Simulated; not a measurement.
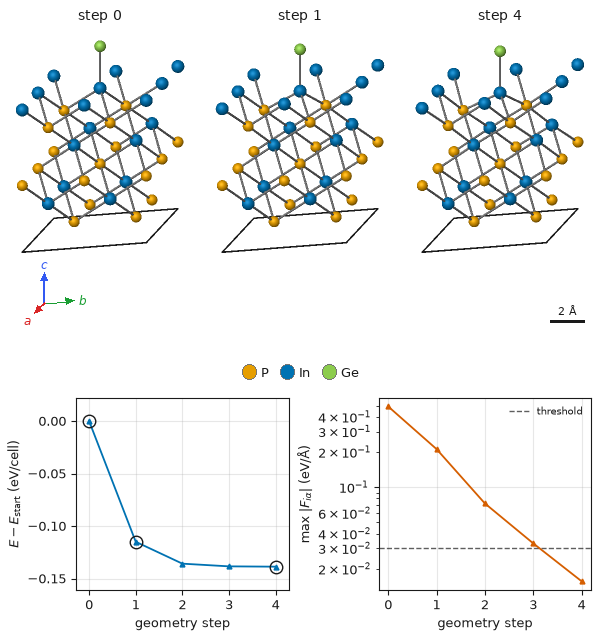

Frames of a constrained relaxation of a slab of composition In12GeP12 (cut from the Fm-3m phase), marked on the history of the run. The picture is a ball-and-stick view of the cell of the calculation, outlined in the plane, without the vacuum (origin shifted), seen slightly off an axis.

Case: Ge put at a top In site. The slab is the (1 1 1) face of InP with Ge on it. 12 atoms are held fixed.

These are results of an electronic-structure code, DFT PBE+D3(BJ), scalar-relativistic, plane waves, PAW, not measurements. Settings: plane-wave cutoff 420 eV; k-point mesh 6 × 6 × 1; occupations gaussian; smearing width 0.1 eV; no spin polarisation; dipole correction; atoms relaxed in a fixed cell; force threshold 0.03 eV/Å; at most 70 steps.

Describe the path.

Answer. The energy falls by 0.139 eV per cell of the calculation in 4 geometry steps. The largest force component left free by the constraints goes from 0.49 to 0.016 eV/Å. The largest move is that of the Ge atom, 0.32 Å along the normal (−c). By element the largest moves are Ge 0.32 Å, In 0.29 Å, P 0.12 Å. The cell doesn't change. Some distances before and after: In–P 2.719 → 2.602 Å, In–P 2.751 → 2.699 Å, In–P 2.751 → 2.789 Å, In–P 2.721 → 2.754 Å. Bond angles that change, for instance: In–P–In 179.9° → 171.2°, P–In–P 90.7° → 99.0°, P–In–Ge 124.8° → 118.6°. The run took 3.3 min on 4 threads of Intel(R) Xeon(R) Platinum 8259CL CPU @ 2.50GHz (Skylake/Cascade Lake) (shared host), peak memory 4.1 GiB. From step 0 to 1: the Ge atom moves most (0.20 Å), energy −0.115 eV per cell of the calculation. From step 1 to 4: the Ge atom moves most (0.12 Å), energy −23.7 meV per cell of the calculation.

| step | E − E(0), meV/atom | largest force component, eV/Å |
| --- | --- | --- |
| 0 | 0.00 | 0.4916 |
| 1 | -4.60 | 0.2120 |
| 2 | -5.43 | 0.0725 |
| 3 | -5.53 | 0.0330 |
| 4 | -5.55 | 0.0156 |

Limits of the set-up: the periodic images lie only 7.7 Å apart, so the values are limited by the cell's size.
